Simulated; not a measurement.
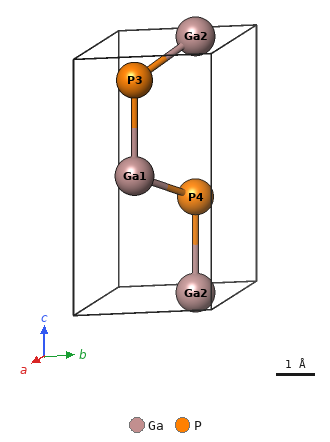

**Figure 1.** The input geometry of run A (ball-and-stick view of the cell of the calculation, seen slightly off an axis; atoms are numbered from 1 in the order of the input). Near neighbours in the crystal (not all of them lie inside the picture): Ga has 4 P at 2.37 to 2.65 Å; P has 4 Ga at 2.37 to 2.65 Å.

# What a change does: single-point calculation on GaP

System: GaP (P6₃mc, 4 atoms in the cell).
Method of run A: DFT PBEsol, scalar-relativistic, plane waves, PAW, PAW set soft_1, no spin polarisation.

The structure derives from a Materials Project entry. Text and figures count atoms from 1; the logs count them from 0 in places.

### Input file, run A
```yaml
crystal:
  lattice:
    - [3.7948, 0.0, 0.0]
    - [-1.8974, 3.2863932023, 0.0]
    - [0.0, 0.0, 7.0771]
  atoms:
    - { symbol: Ga, position: [0.6666666667, 0.3333333333, 0.5000605431] }
    - { symbol: Ga, position: [0.3333333333, 0.6666666667, 6.05431e-05] }
    - { symbol: P, position: [0.6666666667, 0.3333333333, 0.8739394569] }
    - { symbol: P, position: [0.3333333333, 0.6666666667, 0.3739394569] }
basis:
  ecutwfc: 420
kpoints:
  mp_grid: { grid: [9, 9, 4] }
hamiltonian:
  xc: pbesol
  pseudopotentials: { kind: paw, paw: { folder: soft_1 } }
scf:
  occupations: { method: gaussian, width: 0.05 }
output:
  forces: true
  stress: true
  eigenvalues: true
```

Command:
```bash
dft run input.yaml --threads 1 --pin off --max-ram 2048MiB --backend cpu --events-out ev --progress --plain --runs-dir out
```

Hardware: 1 thread of Arm Neoverse N1, 98 GiB of memory available, shared host.

### Output, shortened to warnings, some set-up lines, iterations and results (run A)
```
Warning: [file] the record states the generating functional pbe (its physics header spells it `PBE`), which answers neither for hamiltonian.xc's functional nor for the pbesol family's — results may be inconsistent (PPs are generated against a specific XC)
Warning: [file] the record states the generating functional pbe (its physics header spells it `PBE`), which answers neither for hamiltonian.xc's functional nor for the pbesol family's — results may be inconsistent (PPs are generated against a specific XC)
Basis set: ecut = 420 eV, 1739 PW (Γ), exchange–correlation on 54×54×96 points (8 copies of the dense FFT grid, shifted against one another)
Symmetry: 12 space group operations
k-points: 36 of 324 (time reversal used)
Initial density: superposition of atomic densities (chi_scale 0.1, normalization cell, long waves kept (reshape's long-wave potential 0.00 eV rms))
[...]
SCF iter   1: F=—  HF=-8967.899533 eV  |F-HF|=—  |Δ(HF+E_count)|=         —  Δρ=4.23e-2  dr2=1.29e0  ethr=3.10e-3  ⟨swp⟩=6.6  Hψ=4143  notcnv=0
SCF iter   2: F=—  HF=-8967.635955 eV  |F-HF|=—  |Δ(HF+E_count)|=   2.64e-1  Δρ=2.38e-2  dr2=3.63e-1  ethr=3.10e-3  ⟨swp⟩=2.0  Hψ=1224  notcnv=0
SCF iter   3: F=—  HF=-8967.573234 eV  |F-HF|=—  |Δ(HF+E_count)|=   6.27e-2  Δρ=4.43e-3  dr2=1.87e-2  ethr=1.01e-3  ⟨swp⟩=3.0  Hψ=1595  notcnv=0
SCF iter   4: F=—  HF=-8967.560201 eV  |F-HF|=—  |Δ(HF+E_count)|=   1.30e-2  Δρ=1.89e-3  dr2=4.77e-3  ethr=5.21e-5  ⟨swp⟩=2.0  Hψ=1608  notcnv=0
SCF iter   5: F=—  HF=-8967.560002 eV  |F-HF|=—  |Δ(HF+E_count)|=   1.99e-4  Δρ=7.74e-4  dr2=7.48e-4  ethr=1.33e-5  ⟨swp⟩=2.3  Hψ=1452  notcnv=0
SCF iter   6: F=—  HF=-8967.560578 eV  |F-HF|=—  |Δ(HF+E_count)|=   5.76e-4  Δρ=1.38e-4  dr2=2.38e-5  ethr=2.08e-6  ⟨swp⟩=2.4  Hψ=1214  notcnv=0
SCF iter   7: F=—  HF=-8967.560601 eV  |F-HF|=—  |Δ(HF+E_count)|=   2.33e-5  Δρ=2.90e-5  dr2=7.46e-7  ethr=6.62e-8  ⟨swp⟩=2.0  Hψ=1074  notcnv=0
SCF iter   8: F=-8967.560603 eV  HF=-8967.560603 eV  |F-HF|=3.81e-8  |Δ(HF+E_count)|=   1.85e-6  Δρ=5.18e-6  dr2=2.29e-8  ethr=2.78e-10  ⟨swp⟩=8.5  Hψ=4055  notcnv=0
SCF 1 converged in 8 iterations: F = -8967.560603 eV  dr2 = 2.29e-8
SCF converged after 8 iterations
Free energy (F): -8967.560603 eV
Harris-Foulkes:  -8967.560603 eV  (|F-HF|=3.81e-8)
Internal energy: -8967.560603 eV  (E = F + TS)
E sigma→0 (E₀):  -8967.560603 eV
Fermi energy:    6.370161 eV
--- Per-component energies (eV) ---
  E_band       = -152.271079
  E_kinetic    = 356.704088
  E_local      = -3487.328024  (includes V_loc(G=0)·N_el)
  E_nonlocal   = -119.321458
  E_hartree    = 2079.411144
  E_xc         = -267.741924
  E_vxc        = -231.332108  (∫ρ·V_xc dr)
  E_paw        = -4990.718296  (= ΣΔE_a)
  E_vpaw       = -829.815844  (= ΣTr[D̂ρ^β])
  E_aug_tail   = -0.000411  (compensation charges beyond the density's cutoff)
  E_ewald      = -2540.383873
  E_core_change = 1.818150  (= ΣΔE_core)
  E_smearing   = -0.000000  (= −TS)
  E_closure    = -0.000000  (closes the sum)
  Σ components = -8967.560603   (vs F -8967.560603, Δ=0.00e0)
--- Forces (eV/Å), atoms counted from 1 ---
  atom   1  Ga     0.00000000    -0.00000000     0.18792088
  atom   2  Ga     0.00000000     0.00000000     0.18792088
  atom   3  P      0.00000000     0.00000000    -0.18792116
  atom   4  P      0.00000000    -0.00000000    -0.18792116
  max |Σ_I F_I| component: 5.73e-7 eV/Å
--- Stress (GPa, compression-positive) ---
        0.084203       0.000000       0.000000
       -0.000000       0.084203      -0.000000
        0.000000      -0.000000     -14.651250
  P = ⅓ Tr σ = -4.8276 GPa (-48.276 kbar)
```

For run B the input was changed thus:
```diff
-    - [0.0, 0.0, 7.0771]
+    - [0.0, 0.0, 6.3187970033]
-basis:
-  ecutwfc: 420
+  symmetry: { detect: false }
```

What does this change do to the results?

With the same functional and potentials, run B lies 129.0 meV per atom lower (other lines of the input change too). The gap on the mesh goes from 0.39 to 1.43 eV. The pressure goes from −4.83 to 1.79 GPa. The largest force goes from 0.188 to 0.100 eV/Å. The volume per atom goes from 22.06 to 19.70 Å³. The number of SCF iterations is the same. The irreducible k-points go from 36 to 163. The plane waves at Γ go from 1739 to 1533. On the same kind of shared host run B took about 4.2 times as long.

### Output, shortened to warnings, some set-up lines, iterations and results (run B)
```
Warning: [file] the record states the generating functional pbe (its physics header spells it `PBE`), which answers neither for hamiltonian.xc's functional nor for the pbesol family's — results may be inconsistent (PPs are generated against a specific XC)
Warning: [file] the record states the generating functional pbe (its physics header spells it `PBE`), which answers neither for hamiltonian.xc's functional nor for the pbesol family's — results may be inconsistent (PPs are generated against a specific XC)
Basis set: ecut = 420 eV, 1533 PW (Γ), exchange–correlation on 54×54×90 points (8 copies of the dense FFT grid, shifted against one another)
Symmetry: 1 space group operations
k-points: 163 of 324 (time reversal used)
Initial density: superposition of atomic densities (chi_scale 0.1, normalization cell, long waves kept (reshape's long-wave potential 0.00 eV rms))
[...]
SCF iter   1: F=—  HF=-8968.408360 eV  |F-HF|=—  |Δ(HF+E_count)|=         —  Δρ=4.57e-2  dr2=1.29e0  ethr=3.10e-3  ⟨swp⟩=6.9  Hψ=19063  notcnv=0
SCF iter   2: F=—  HF=-8968.155157 eV  |F-HF|=—  |Δ(HF+E_count)|=   2.53e-1  Δρ=2.64e-2  dr2=3.87e-1  ethr=3.10e-3  ⟨swp⟩=2.0  Hψ=5542  notcnv=0
SCF iter   3: F=—  HF=-8968.095204 eV  |F-HF|=—  |Δ(HF+E_count)|=   6.00e-2  Δρ=5.44e-3  dr2=2.21e-2  ethr=1.07e-3  ⟨swp⟩=2.0  Hψ=6642  notcnv=0
SCF iter   4: F=—  HF=-8968.075668 eV  |F-HF|=—  |Δ(HF+E_count)|=   1.95e-2  Δρ=2.02e-3  dr2=5.13e-3  ethr=6.13e-5  ⟨swp⟩=2.0  Hψ=7172  notcnv=0
SCF iter   5: F=—  HF=-8968.075921 eV  |F-HF|=—  |Δ(HF+E_count)|=   2.53e-4  Δρ=8.82e-4  dr2=6.94e-4  ethr=1.42e-5  ⟨swp⟩=2.2  Hψ=6595  notcnv=0
SCF iter   6: F=—  HF=-8968.076551 eV  |F-HF|=—  |Δ(HF+E_count)|=   6.29e-4  Δρ=1.11e-4  dr2=1.34e-5  ethr=1.93e-6  ⟨swp⟩=2.8  Hψ=6254  notcnv=0
SCF iter   7: F=—  HF=-8968.076577 eV  |F-HF|=—  |Δ(HF+E_count)|=   2.62e-5  Δρ=3.35e-5  dr2=7.59e-7  ethr=3.72e-8  ⟨swp⟩=2.7  Hψ=6671  notcnv=0
SCF iter   8: F=-8968.076579 eV  HF=-8968.076578 eV  |F-HF|=2.68e-8  |Δ(HF+E_count)|=   1.75e-6  Δρ=6.10e-6  dr2=2.93e-8  ethr=2.78e-10  ⟨swp⟩=8.2  Hψ=18125  notcnv=0
SCF 1 converged in 8 iterations: F = -8968.076579 eV  dr2 = 2.93e-8
SCF converged after 8 iterations
Free energy (F): -8968.076579 eV
Harris-Foulkes:  -8968.076578 eV  (|F-HF|=2.68e-8)
Internal energy: -8968.076579 eV  (E = F + TS)
E sigma→0 (E₀):  -8968.076579 eV
Fermi energy:    8.156613 eV
--- Per-component energies (eV) ---
  E_band       = -111.214635
  E_kinetic    = 363.057870
  E_local      = -3322.254257  (includes V_loc(G=0)·N_el)
  E_nonlocal   = -118.105754
  E_hartree    = 2016.524531
  E_xc         = -271.031054
  E_vxc        = -235.626330  (∫ρ·V_xc dr)
  E_paw        = -4991.535926  (= ΣΔE_a)
  E_vpaw       = -831.334012  (= ΣTr[D̂ρ^β])
  E_aug_tail   = -0.000425  (compensation charges beyond the density's cutoff)
  E_ewald      = -2646.549713
  E_core_change = 1.818150  (= ΣΔE_core)
  E_smearing   = -0.000000  (= −TS)
  E_closure    = -0.000000  (closes the sum)
  Σ components = -8968.076579   (vs F -8968.076579, Δ=0.00e0)
--- Forces (eV/Å), atoms counted from 1 ---
  atom   1  Ga     0.00000015    -0.00000004     0.09999938
  atom   2  Ga    -0.00000004     0.00000016     0.10001671
  atom   3  P      0.00000003    -0.00000014    -0.10002316
  atom   4  P     -0.00000012    -0.00000003    -0.10001271
  max |Σ_I F_I| component: 1.98e-5 eV/Å
--- Stress (GPa, compression-positive) ---
        2.473682      -0.000000       0.000000
       -0.000000       2.473682       0.000000
        0.000000       0.000000       0.426122
  P = ⅓ Tr σ = 1.7912 GPa (17.912 kbar)
```

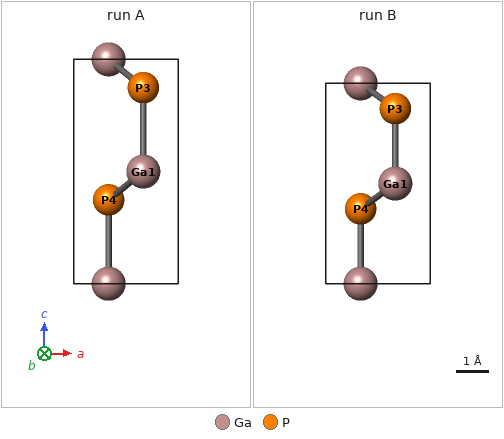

**Figure 2.** The two input geometries at one scale (ball-and-stick view of the cell of the calculation, along the b axis). The atoms keep their places relative to the cell (all moves are under 0.005 Å). Cell: a = b stay at 3.795 Å, c 7.077 → 6.319 Å (−10.7 %). Volume −10.7 %. Among the contacts that change: Ga–P 2.646 → 2.362 Å, Ga–P 2.366 → 2.331 Å.

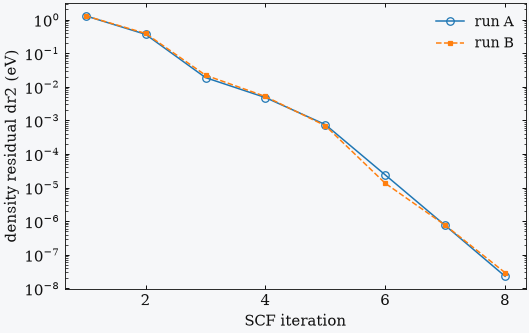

**Figure 3.** Convergence of the two runs: density residual dr2 against the SCF iteration. Run A takes 8 iterations in all, and run B takes 8.

### The two runs side by side

```csv
quantity,run A,run B
outcome,converged,converged
free energy per atom (eV),−2241.8902,−2242.0191
gap on the mesh (eV),0.39,1.43
pressure (GPa),−4.83,1.79
volume per atom (Å³),22.06,19.70
largest force (eV/Å),0.188,0.100
SCF iterations,8,8
irreducible k-points,36,163
plane waves at Γ,1739,1533
wall time (shared host),12 s,51 s
```

For both runs: Warnings: the PAW datasets were made with another functional.
